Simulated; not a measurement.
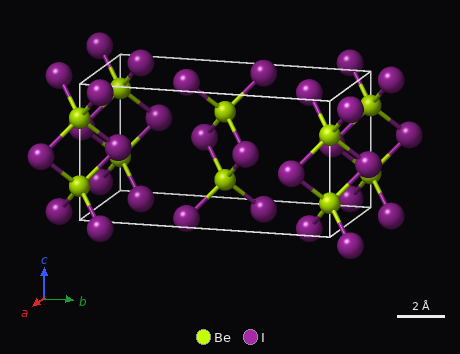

This is a symmetric starting cell of BeI₂. The picture is a ball-and-stick view of the conventional cell (2 times the calculation's cell), seen slightly off an axis. Lengths and directions refer to the drawn axes.

Computed with DFT PBEsol, scalar-relativistic, plane waves, PAW. (plane-wave cutoff 420 eV; k-point mesh 6 × 6 × 6; occupations gaussian; smearing width 0.02 eV; no spin polarisation)

Change: The cell is strained by +11.0 % along c, +4.7 % along b, −0.7 % along a (volume +15.4 %) and the I atoms are displaced by 0.19 Å relative to the cell: I5 0.19 Å along [−3 1 0]. No relaxation follows. The starting cell wasn't computed here and needn't be at equilibrium, so the pressure needn't be due to the change alone.

Input file:
```yaml
crystal:
  lattice:
    - [-2.99183425, 5.92154964, 3.34900255]
    - [2.99183425, -5.92154964, 3.34900255]
    - [2.99183425, 5.92154964, -3.34900255]
  atoms:
    - { symbol: Be, position: [0.25, 0.25, 0.0] }
    - { symbol: Be, position: [0.75, 0.75, 0.0] }
    - { symbol: I, position: [0.1097378817, 0.1951856333, 0.304923515] }
    - { symbol: I, position: [0.8902621183, 0.8048143667, 0.695076485] }
    - { symbol: I, position: [0.3902621183, 0.6951856333, 0.0854477516] }
    - { symbol: I, position: [0.6097378817, 0.3048143667, 0.9145522484] }
basis:
  ecutwfc: 420
kpoints:
  mp_grid: { grid: [6, 6, 6] }
hamiltonian:
  xc: pbesol
scf:
  occupations: { method: gaussian, width: 0.02 }
output:
  forces: true
  stress: true
  eigenvalues: true
```

Launched with:
```bash
dft run input.yaml --threads 1 --pin off --max-ram 1331MiB --backend cpu --events-out ev --progress --plain --runs-dir out
```

Predict the response.

Answer. The pressure is −0.3 GPa (not all of it need come from the change, since the unchanged cell can be under pressure at this level too). The principal stresses (compression positive) are 1.0 GPa along a, 0.9 GPa along b, −2.8 GPa along c. The largest forces, 0.43 eV/Å, act on I3, I4, I5 and I6; on I4 it points along [−3 −1 0]. The forces point straight back along the displacements (cosine −1.00). The space group stays Ibam (No. 72).

Drawn alike, the variant:

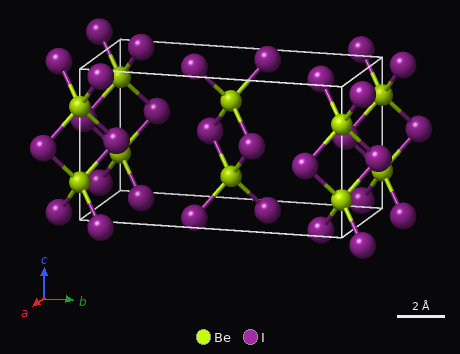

Run time: the PBEsol single point behind this (6 atoms in its input) took 49 s (wall time) on one thread (processor not recorded). The program was a development build.
